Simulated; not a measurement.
**What a change does: single-point calculation on W**

System: W (Im-3m, 1 atom in the cell).
Method of the first run: DFT PBEsol, scalar-relativistic, plane waves, PAW, no spin polarisation.

The structure derives from an entry of the Crystallography Open Database. Text and figures count atoms from 1; the logs count them from 0 in places.

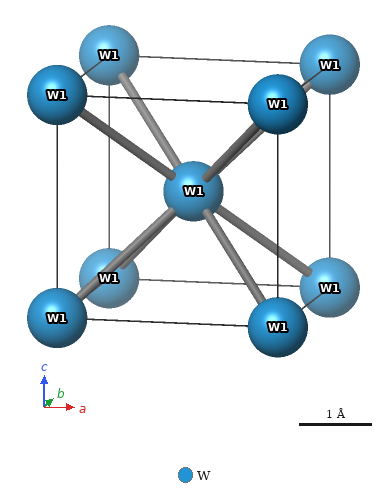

**Figure 1.** The structure (ball-and-stick view of the cell 2 times as large as that of the calculation, set on its symmetry axes, seen slightly off an axis; atoms are numbered from 1 in the order of the input). An atom can appear more than once, as a periodic image. Near neighbours in the periodic cell (some may lie outside the picture): W has 8 W at 2.73 Å.

**The input, the first run**
```yaml
crystal:
  lattice:
    - [4.4609390818, 0.0, 0.0]
    - [-2.2304695409, 3.8632865695, 0.0]
    - [2.2304695409, 1.2877621898, 0.910585377]
  atoms:
    - { symbol: W, position: [0.0, 0.0, 0.0] }
basis:
  ecutwfc: 420
kpoints:
  mp_grid: { grid: [9, 9, 37] }
hamiltonian:
  xc: pbesol
scf:
  occupations: { method: gaussian, width: 0.1 }
output:
  forces: true
  stress: true
  eigenvalues: true
```

Launched with:
```bash
dft run input.yaml --threads 2 --pin off --max-ram 5120MiB --backend cpu --events-out ev --progress --plain --runs-dir out
```

Hardware: 2 threads of AMD EPYC (Zen 3), 32 GiB of memory available, shared host.

**Output, shortened to warnings, some set-up lines, iterations and results (the first run)**
```
Warning: crystal.symmetry: narrowed to the stabiliser of the k-point mesh — unitary ops 48 → 4; excluded 44 operations that carry a point of the 9×9×37 mesh (shift [0, 0, 0]) off the mesh (the run samples exactly the mesh kpoints.mp_grid names, as under crystal.symmetry.detect: false, and its converged state has the mesh's symmetry, not the crystal's; ε∞, the Born charges and the force constants …
Basis set: ecut = 420 eV, 321 PW (Γ), FFT grids on a1+a2−a3, −a1+a3, a3, exchange–correlation on 48×40×40 points (8 copies of the dense FFT grid, shifted against one another)
Symmetry: 4 space group operations
k-points: 835 of 2997
Initial density: superposition of atomic densities (neutral atoms: chi_scale 0, normalization atom), corrected by the library's trained network
[...]
SCF iter   1: F=—  HF=-10256.566704 eV  |F-HF|=—  |Δ(HF+E_count)|=         —  Δρ=1.90e-3  dr2=1.13e-4  ethr=1.77e-3  ⟨swp⟩=5.0  Hψ=48148  notcnv=0
SCF iter   2: F=—  HF=-10256.566480 eV  |F-HF|=—  |Δ(HF+E_count)|=   2.24e-4  Δρ=1.01e-3  dr2=3.27e-5  ethr=8.10e-7  ⟨swp⟩=2.1  Hψ=20983  notcnv=0
SCF iter   3: F=—  HF=-10256.566512 eV  |F-HF|=—  |Δ(HF+E_count)|=   3.20e-5  Δρ=2.69e-4  dr2=3.83e-6  ethr=2.34e-7  ⟨swp⟩=2.0  Hψ=13334  notcnv=0
SCF iter   4: F=—  HF=-10256.566513 eV  |F-HF|=—  |Δ(HF+E_count)|=   1.27e-6  Δρ=6.29e-5  dr2=4.55e-7  ethr=2.73e-8  ⟨swp⟩=2.5  Hψ=11453  notcnv=0
SCF iter   5: F=-10256.566513 eV  HF=-10256.566513 eV  |F-HF|=7.75e-10  |Δ(HF+E_count)|=   2.26e-7  Δρ=4.52e-6  dr2=1.34e-9  ethr=3.25e-9  ⟨swp⟩=2.1  Hψ=13776  notcnv=0
SCF iter   6: F=-10256.566513 eV  HF=-10256.566513 eV  |F-HF|=4.55e-11  |Δ(HF+E_count)|=  2.67e-10  Δρ=6.32e-7  dr2=4.96e-11  ethr=9.57e-12  ⟨swp⟩=1.5  Hψ=27683  notcnv=0
SCF 1 converged in 6 iterations: F = -10256.566513 eV  dr2 = 4.96e-11
SCF converged after 6 iterations
Free energy (F): -10256.566513 eV
Harris-Foulkes:  -10256.566513 eV  (|F-HF|=4.55e-11)
Internal energy: -10256.564316 eV  (E = F + TS)
E sigma→0 (E₀):  -10256.565414 eV
Entropy (-TS):   -0.002198 eV (-2.198 meV/atom)
Fermi energy:    22.734934 eV
--- Per-component energies (eV) ---
  E_band       = -80.104922
  E_kinetic    = 450.733938
  E_local      = -594.065323  (includes V_loc(G=0)·N_el)
  E_nonlocal   = 2.992284
  E_hartree    = 213.144819
  E_xc         = -265.436855
  E_vxc        = -238.911880  (∫ρ·V_xc dr)
  E_paw        = -8436.072083  (= ΣΔE_a)
  E_vpaw       = -127.143322  (= ΣTr[D̂ρ^β])
  E_aug_tail   = -0.000058  (compensation charges beyond the density's cutoff)
  E_ewald      = -1628.082831
  E_core_change = 0.221792  (= ΣΔE_core)
  E_smearing   = -0.002198  (= −TS)
  E_closure    = 0.000000  (closes the sum)
  Σ components = -10256.566513   (vs F -10256.566513, Δ=0.00e0)
--- Forces (eV/Å), atoms counted from 1 ---
  atom   1  W      0.00000000     0.00000000     0.00000000
  max |Σ_I F_I| component: 0.00e0 eV/Å
--- Stress (GPa, compression-positive) ---
       -0.040797      -0.032553      -0.108949
       -0.032553      -0.003208      -0.062902
       -0.108949      -0.062902       0.338620
  P = ⅓ Tr σ = 0.0982 GPa (0.982 kbar)
```

The second run used a changed input.

**The two runs side by side**

| quantity | the first run | the second run |
| --- | --- | --- |
| outcome | converged | converged |
| free energy per atom (eV) | −10256.5665 | −10256.5672 |
| energy per atom, smearing taken to zero (eV) | −10256.5654 | −10256.5659 |
| gap on the mesh (eV) | 0.00 | 0.00 |
| pressure (GPa) | 0.10 | −0.08 |
| largest force (eV/Å) | 0.000 | 0.000 |
| SCF iterations | 6 | 6 |
| irreducible k-points | 835 | 1499 |
| plane waves at Γ | 321 | 321 |
| wall time (shared host) | 3.2 s | 5.6 s |

What was changed in the input?

The change (lines with − go, lines with + come):
```diff
-  mp_grid: { grid: [9, 9, 37] }
+  mp_grid: { grid: [9, 9, 37], shift: [0.5, 0.5, 0.5] }
```

The free energy of the second run is 0.7 meV per atom lower, which measures how much it depends on this numerical setting. The pressure goes from 0.10 to −0.08 GPa. The number of SCF iterations is the same. The irreducible k-points go from 835 to 1499. On the same kind of shared host the second run took about 1.7 times as long.

**Output, shortened to warnings, some set-up lines, iterations and results (the second run)**
```
Warning: crystal.symmetry: narrowed to the stabiliser of the k-point mesh — unitary ops 48 → 2; excluded 46 operations that carry a point of the 9×9×37 mesh (shift [0.5, 0.5, 0.5]) off the mesh (the run samples exactly the mesh kpoints.mp_grid names, as under crystal.symmetry.detect: false, and its converged state has the mesh's symmetry, not the crystal's; ε∞, the Born charges and the force …
Basis set: ecut = 420 eV, 321 PW (Γ), FFT grids on a1+a2−a3, −a1+a3, a3, exchange–correlation on 48×40×40 points (8 copies of the dense FFT grid, shifted against one another)
Symmetry: 2 space group operations
k-points: 1499 of 2997
Initial density: superposition of atomic densities (neutral atoms: chi_scale 0, normalization atom), corrected by the library's trained network
[...]
SCF iter   1: F=—  HF=-10256.567366 eV  |F-HF|=—  |Δ(HF+E_count)|=         —  Δρ=1.93e-3  dr2=1.16e-4  ethr=1.77e-3  ⟨swp⟩=5.0  Hψ=86483  notcnv=0
SCF iter   2: F=—  HF=-10256.567158 eV  |F-HF|=—  |Δ(HF+E_count)|=   2.07e-4  Δρ=1.02e-3  dr2=3.71e-5  ethr=8.32e-7  ⟨swp⟩=2.1  Hψ=37411  notcnv=0
SCF iter   3: F=—  HF=-10256.567198 eV  |F-HF|=—  |Δ(HF+E_count)|=   3.93e-5  Δρ=2.77e-4  dr2=9.18e-6  ethr=2.65e-7  ⟨swp⟩=2.0  Hψ=24737  notcnv=0
SCF iter   4: F=—  HF=-10256.567194 eV  |F-HF|=—  |Δ(HF+E_count)|=   3.27e-6  Δρ=8.54e-5  dr2=9.17e-7  ethr=6.56e-8  ⟨swp⟩=2.8  Hψ=25304  notcnv=0
SCF iter   5: F=-10256.567194 eV  HF=-10256.567194 eV  |F-HF|=7.71e-9  |Δ(HF+E_count)|=   4.49e-7  Δρ=1.05e-5  dr2=9.82e-9  ethr=6.55e-9  ⟨swp⟩=2.1  Hψ=24684  notcnv=0
SCF iter   6: F=-10256.567194 eV  HF=-10256.567194 eV  |F-HF|=1.14e-9  |Δ(HF+E_count)|=   3.27e-9  Δρ=3.35e-6  dr2=1.36e-9  ethr=7.01e-11  ⟨swp⟩=2.1  Hψ=54023  notcnv=0
SCF 1 converged in 6 iterations: F = -10256.567194 eV  dr2 = 1.36e-9
SCF converged after 6 iterations
Free energy (F): -10256.567194 eV
Harris-Foulkes:  -10256.567194 eV  (|F-HF|=1.14e-9)
Internal energy: -10256.564567 eV  (E = F + TS)
E sigma→0 (E₀):  -10256.565881 eV
Entropy (-TS):   -0.002627 eV (-2.627 meV/atom)
Fermi energy:    22.726724 eV
--- Per-component energies (eV) ---
  E_band       = -80.069930
  E_kinetic    = 450.730080
  E_local      = -594.125349  (includes V_loc(G=0)·N_el)
  E_nonlocal   = 3.022253
  E_hartree    = 213.178629
  E_xc         = -265.432221
  E_vxc        = -238.907298  (∫ρ·V_xc dr)
  E_paw        = -8436.076864  (= ΣΔE_a)
  E_vpaw       = -127.147842  (= ΣTr[D̂ρ^β])
  E_aug_tail   = -0.000058  (compensation charges beyond the density's cutoff)
  E_ewald      = -1628.082831
  E_core_change = 0.221792  (= ΣΔE_core)
  E_smearing   = -0.002627  (= −TS)
  E_closure    = 0.000000  (closes the sum)
  Σ components = -10256.567194   (vs F -10256.567194, Δ=0.00e0)
--- Forces (eV/Å), atoms counted from 1 ---
  atom   1  W      0.00000000     0.00000000     0.00000000
  max |Σ_I F_I| component: 0.00e0 eV/Å
--- Stress (GPa, compression-positive) ---
       -0.028318      -0.463591      -0.113724
       -0.463591      -0.188987      -0.056167
       -0.113724      -0.056167      -0.027938
  P = ⅓ Tr σ = -0.0817 GPa (-0.817 kbar)
```

For both runs: Warnings: the k-point mesh lowers the symmetry that the run can use. Spin–orbit coupling is left out, which matters for W. For the first run: The k-point mesh may be coarse for a cell of this size, so the results may not be converged. For the second run: These settings are looser than, or depart from, a standard set-up, so the numbers are not reference values for this system.
